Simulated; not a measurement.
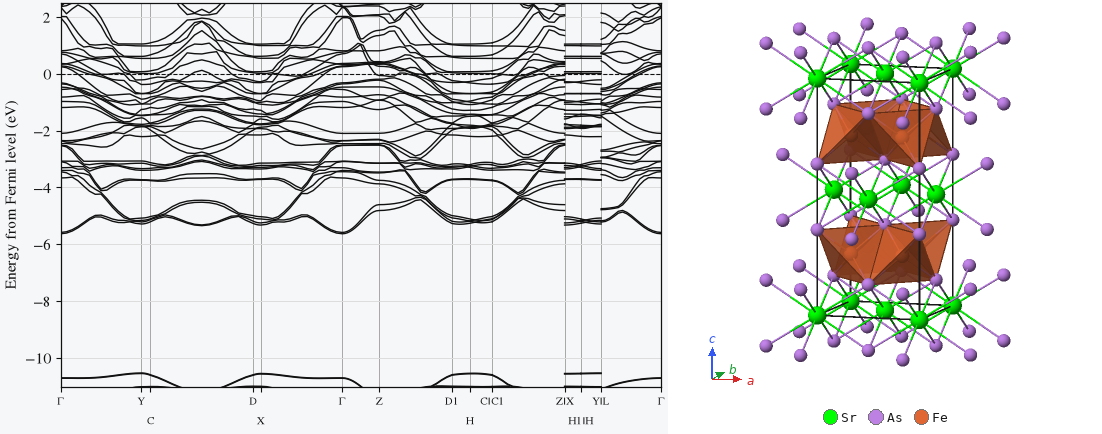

What does this figure show?

Band structure of SrFe₂As₂, space group Fmmm, 5 atoms in the primitive cell (a = 6.75 Å, b = 6.74 Å, c = 3.92 Å, α = 73.27°, β = 72.92°, γ = 33.81°), beside the structure. PBEsol, built-in PAW, non-collinear spin, ferromagnetic start, spin-orbit coupling, 5×5×5 k mesh, 420 eV cutoff, Fermi-Dirac smearing of 0.05 eV. Energies are counted from the Fermi level.

A metal: bands cross the Fermi level along this path. At Γ the nearest levels lie 0.32 eV below and 0.25 eV above the Fermi level.

Forces of over 1 eV/Å show positions far from the minimum, so gaps and moduli don't describe the material at rest. The magnetic state is the one that this start led to; another may lie lower. The run is magnetic, so time reversal doesn't pair the spinor levels. The PAW data sets were made with another functional. The k mesh is thin for a metal, so its Fermi level is uncertain. The cell is at −9 GPa in this functional. Bands are joined in order of energy, so crossings between the computed points show as kinks or gaps. In reduced coordinates of the cell that was run, Y is (0.5, 0, 0.5), C is (0.5, 0.056, 0.556), D is (0.046, 0.5, 0.546), X is (0, 0.5, 0.5), Z is (0.5, 0.5, 0), D1 is (0.954, 0.5, 0.454), H is (0.777, 0.277, 0.5), C1 is (0.5, 0.944, 0.444), H1 is (0.223, 0.723, 0.5) and L is (0.5, 0.5, 0.5).

Run time: the PBEsol band structure with spin-orbit coupling behind this (5 atoms in its input) took 5 min on 2 threads of Intel Xeon Platinum 8488C (Sapphire Rapids), with a peak memory of 1.7 GiB. Launch command: `dft run input.yaml --threads 2 --pin off --max-ram 5632MiB --backend cpu --events-out ev --progress --plain --runs-dir out`. The host was shared, and the program was a development build.
